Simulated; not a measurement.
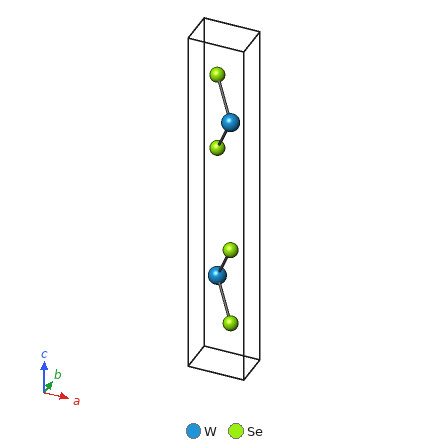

System: WSe₂, space group P6_3/mmc (No. 194). The picture shows the conventional cell.

Structure:
```
W Se
1.0
     3.32099    0.00000    0.00000
    -1.66049    2.87606    0.00000
     0.00000    0.00000   15.04383
W Se
2 4
Cartesian
  1.6605 0.9587 11.2829
  0.0000 1.9174 3.7610
  0.0000 1.9174 12.9609
  1.6605 0.9587 5.4390
  0.0000 1.9174 9.6048
  1.6605 0.9587 2.0829
```

How it was computed, with an electronic-structure code: volume, enthalpy and cell of a crystal along a series of hydrostatic pressures at zero temperature, keeping its symmetry; changes are against the given cell; the k mesh follows the cell and the gap; plane waves with PAW datasets, Γ-centred k mesh. Level: PBE, no spin polarisation.

wave cutoff 420 eV; occupations Gaussian; k mesh at zero pressure 12×12×2; smearing width at zero pressure 0.02 eV.

The change of b equals the change of a.

What does the calculation give for the volume change, change of a and change of c against applied pressure? The applied pressure takes the values 0, 2, 5, 10, 20, 40 GPa.

The volume change falls from 0.00 % at applied pressure 0 GPa to −35.78 % at 40 GPa. The change of a falls from 0.00 % at applied pressure 0 GPa to −8.20 % at 40 GPa. The change of c falls from 0.00 % at applied pressure 0 GPa to −23.80 % at 40 GPa.

| applied pressure (GPa) | volume change (%) | change of a (%) | change of c (%) |
| --- | --- | --- | --- |
| 0 | 0.00 | 0.00 | 0.00 |
| 2 | −13.36 | −0.68 | −12.17 |
| 5 | −18.40 | −1.58 | −15.76 |
| 10 | −23.15 | −2.89 | −18.50 |
| 20 | −28.92 | −5.04 | −21.17 |
| 40 | −35.78 | −8.20 | −23.80 |

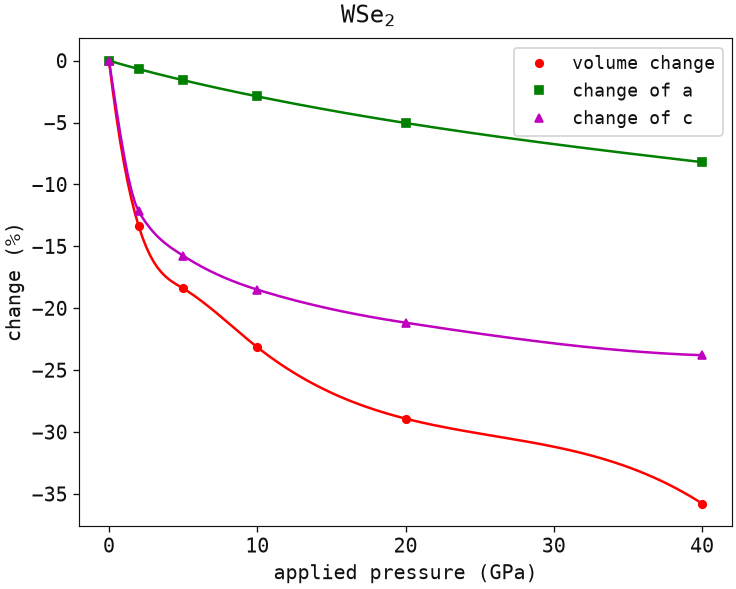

Caveats: a crossing between the sampled k points may be missed; narrow smearing for a metal; weakly bound, no dispersion correction.

Run times: 6 timed runs behind this (inputs of 6 atoms) needed 20 s to 2.9 min of wall time each (median 2 min), on 1 to 2 threads of Arm Neoverse V1. Of these: PBE cell relaxation, 20 s on 2 threads. Launch command of the longest: `dft run input.yaml --threads 1 --pin off --max-ram 2560MiB --backend cpu --events-out ev --progress --plain --runs-dir out`. The hosts were shared with other jobs. The program was a development build.
